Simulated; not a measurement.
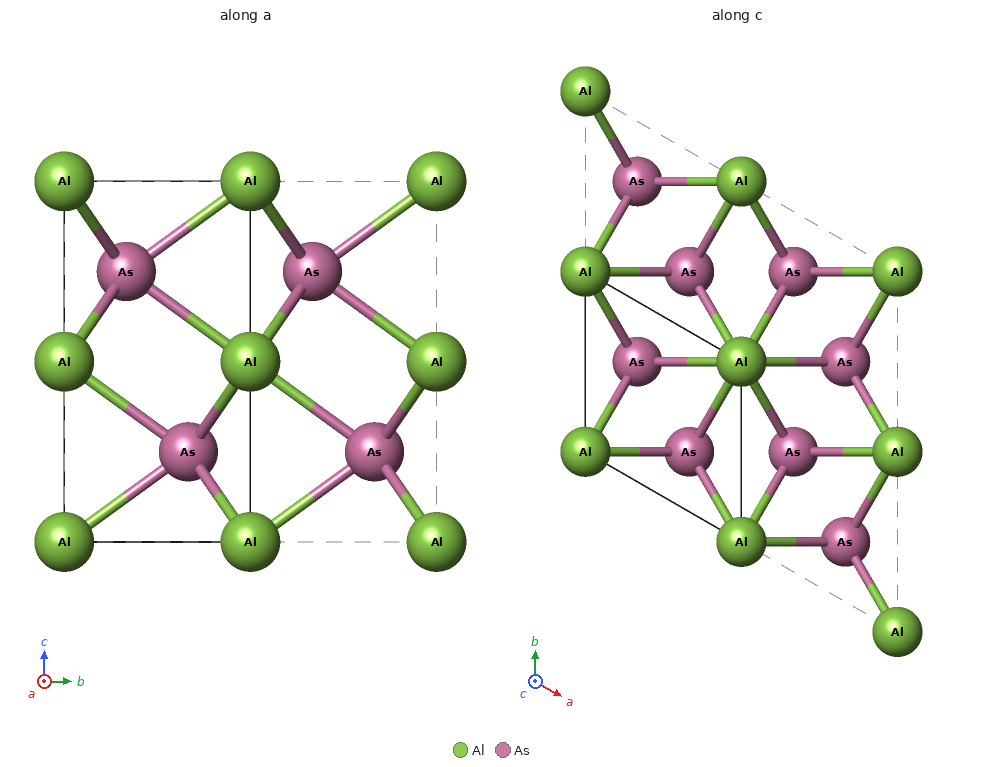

Shown here is a ball-and-stick view of the crystal, taken along the a axis and along the c axis. A block of 2×2×1 cells is shown, with one conventional unit cell in solid outline.

AlAs, space group P6_3/mmc (No. 194), a = 3.84 Å, b = 3.84 Å, c = 6.45 Å, α = 90.00°, β = 90.00°, γ = 120.00°.

All computed values are from the program, DFT PBEsol, scalar-relativistic, plane waves, PAW. Settings: plane waves up to 420 eV, a 12×12×8 mesh of k-points, Gaussian smearing of 0.1 eV, no spin polarisation.

Question: Is it conducting or gapped at this level?

Answer: No gap: in this calculation bands cross the Fermi level.

Question: State the hydrostatic pressure.

Answer: The computed pressure is -9.1 GPa (stretched: it would shrink). The stress isn't hydrostatic: its largest component is 11.5 GPa in size.

Starting structure: a structure listed in the Materials Project. The cell was then strained or its atoms displaced on purpose. It was run through an electronic-structure code as a DFT input.

At this level of theory the cell isn't at rest (stretched, at -9 GPa), so its distances can differ from those at equilibrium, the more so the softer the solid.

Timing: the PBEsol single point behind this (4 atoms in its input) needed 28 s (wall time) on one thread (processor not recorded). Command: `dft run input.yaml --threads 1 --pin off --max-ram 1331MiB --backend cpu --events-out ev --progress --plain --runs-dir out`. The program was a development build.
